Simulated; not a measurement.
# Calculations on TaRu

**1. Relaxation**

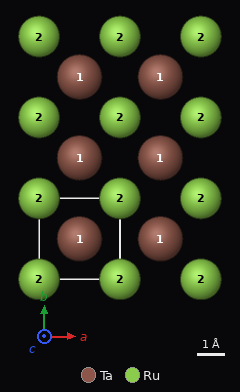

A crystal of TaRu (set up in P4/mmm), before the relaxation. Style: spheres-only. Shown: the cell of the calculation, repeated 2 × 3 × 1 with one cell outlined, along the c axis.

These are results of DFT PBEsol, scalar-relativistic, plane waves, PAW, not measurements.

Input file:
```yaml
crystal:
  lattice:
    - [3.053, 0.0, 0.0]
    - [0.0, 3.053, 0.0]
    - [0.0, 0.0, 3.389]
  atoms:
    - { symbol: Ta, position: [0.5, 0.5, 0.5] }
    - { symbol: Ru, position: [0.0, 0.0, 0.0] }
basis:
  ecutwfc: 420
kpoints:
  mp_grid: { grid: [14, 14, 12] }
hamiltonian:
  xc: pbesol
scf:
  occupations: { method: gaussian, width: 0.1 }
output:
  forces: true
  stress: true
  eigenvalues: true
relax:
  adjacent_minimum: "off"
  f_tol: 0.005
  max_steps: 80
  cell: { stress_tol: 0.05 }
```

Launched with:
```bash
dft run input.yaml --threads 1 --pin off --max-ram 2560MiB --backend cpu --events-out ev --progress --plain --runs-dir out
```

> Where does the relaxation end?

The energy falls by 5.7 meV per atom in 2 accepted moves (4 points after the start). All forces vanish by symmetry, so only the cell relaxes. The pressure goes from −5.23 to 0.01 GPa. The line search rejected the trial step at point 1 of the run, counted from 0. At 1 point the geometry stayed and the basis and grid were re-selected for the new cell (energy shift of 0.1 meV per atom at most each time). The atoms keep their places relative to the cell (all moves are under 0.005 Å). The drawn cell changes as follows: a = b 3.053 → 3.023 Å (−1.0 %), c 3.389 → 3.387 Å (−0.1 %); the volume changes by −2.0 %. Some distances before and after: Ru2–Ru2 3.053 → 3.023 Å, Ta1–Ta1 3.053 → 3.023 Å, Ta1–Ru2 2.744 → 2.727 Å. The space group stays P4/mmm (No. 123). The run took 2.4 min on 1 thread of Intel(R) Xeon(R) Processor @ 2.50GHz (Skylake/Cascade Lake), on a shared host, peak memory 0.45 GiB.

Step by step:

```csv
step,"E − E(0), meV/atom","pressure, GPa","volume, Å³/atom",note
0,0.00,-5.23,15.794,
1,25.69,14.10,14.781,rejected
2,-5.78,-0.45,15.508,
3,-5.84,0.01,15.482,
4,-5.73,0.01,15.482,"same geometry, new basis"
```

The end point in the same view:

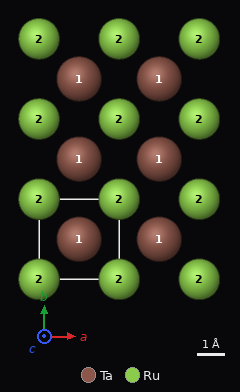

**2. Relaxation**

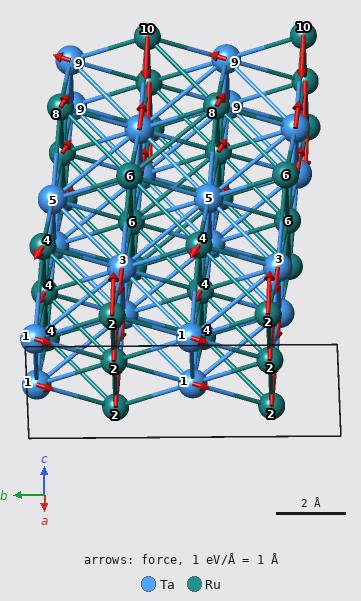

Starting geometry of a slab of composition TaRu (cut from the P4/mmm phase) with the computed forces as red arrows. A ball-and-stick model of the 2 × 2 repeat of the cell, outlined in the plane, without the vacuum, seen from a free direction.

Case: (1 0 1) slab, atoms relaxed. The slab is the (1 0 1) face of TaRu.

Theory: DFT PBEsol, scalar-relativistic, plane waves, PAW.

The input:
```yaml
crystal:
  lattice:
    - [3.0234565508, 0.0, 0.0]
    - [0.0, 4.5403316702, 0.0]
    - [0.0, 0.0, 24.0223721826]
  atoms:
    - { symbol: Ta, position: [0.5, 0.943437386, 0.3122089668] }
    - { symbol: Ru, position: [0.0, 0.443437386, 0.3122089668] }
    - { symbol: Ta, position: [0.5, 0.386874772, 0.4061044834] }
    - { symbol: Ru, position: [0.0, 0.886874772, 0.4061044834] }
    - { symbol: Ta, position: [0.5, 0.830312158, 0.5] }
    - { symbol: Ru, position: [0.0, 0.330312158, 0.5] }
    - { symbol: Ta, position: [0.5, 0.273749544, 0.5938955166] }
    - { symbol: Ru, position: [0.0, 0.773749544, 0.5938955166] }
    - { symbol: Ta, position: [0.5, 0.71718693, 0.6877910332] }
    - { symbol: Ru, position: [0.0, 0.21718693, 0.6877910332] }
basis:
  ecutwfc: 420
kpoints:
  mp_grid: { grid: [11, 8, 1] }
hamiltonian:
  xc: pbesol
scf:
  occupations: { method: gaussian, width: 0.1 }
output:
  forces: true
  eigenvalues: true
  write_density: true
  write_potential: true
  elf: true
  volumetric_format: npy
relax:
  adjacent_minimum: "off"
  f_tol: 0.02
  max_steps: 60
efield:
  axis: 3
  dipole_correction: true
  ramp_width: 0.04
```

Run as
```bash
dft run input.yaml --threads 1 --pin off --max-ram 2560MiB --backend cpu --events-out ev --progress --plain --runs-dir out
```

What follows when this structure is relaxed?

It isn't relaxed: the largest force vector, on Ru atoms, is 1.42 eV/Å. The final displacements follow the starting forces only in part (cosine between the two patterns 0.50). The atom that moves furthest relative to the layer's centre is Ru10 (0.36 Å at 62° to the normal (−c side)). Largest moves by element: Ru 0.36 Å, Ta 0.31 Å. The lattice vectors keep their values. Near-neighbour distances that change, for instance: Ru2–Ru4 3.387 → 2.992 Å, Ru8–Ru10 3.387 → 3.049 Å, Ru6–Ru8 3.387 → 3.177 Å, Ta1–Ta3 3.023 → 3.227 Å. The energy falls by 0.674 eV per cell of the calculation in 13 accepted moves (15 points after the start). Largest force component: 1.4 eV/Å at the start, 0.017 eV/Å at the end. The line search rejected the trial step at point 11 of the run, counted from 0. 1 step only repeated the SCF at the same geometry.

**3. A change**

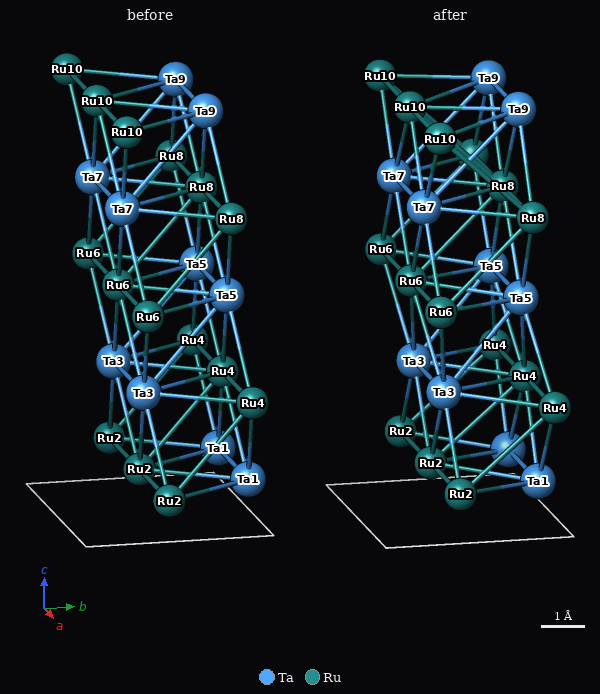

Left: a (1 0 1) slab of TaRu as cut from the relaxed bulk. Right: the same structure after one change, at the same scale. A ball-and-stick model of the 2 × 1 repeat of the cell, outlined in the plane, without the vacuum, seen slightly off an axis.

These are results of DFT PBEsol, scalar-relativistic, plane waves, PAW, not measurements. Set-up: plane-wave cutoff 420 eV; occupations gaussian; smearing width 0.1 eV; no spin polarisation. The k-mesh is chosen for each cell (11×8×15, 11×8×1).

The atoms of the slab are relaxed at the bulk's in-plane cell.

What does the change do?

Answer. The surface energy (mean of the two faces) falls from 2.64 to 2.24 J/m². The top spacing, between the TaRu and TaRu planes, goes from 2.26 to 2.15 Å (−4.5 %), the bottom one (TaRu to TaRu) from 2.26 to 2.13 Å (−5.4 %). The top plane rumples by 0.19 Å. The lattice vectors keep their values. The largest move relative to the layer's centre is that of Ru10, 0.36 Å at 62° to the normal (−c side). By element the largest moves are Ru 0.36 Å, Ta 0.31 Å. Among the bonded contacts that change: Ru–Ru 3.387 → 2.992 to 3.177 Å, Ta–Ta 3.023 → 2.873 to 3.227 Å, Ru–Ta 2.727 → 2.553 to 2.826 Å, Ru–Ru 3.023 → 3.014 to 3.105 Å.
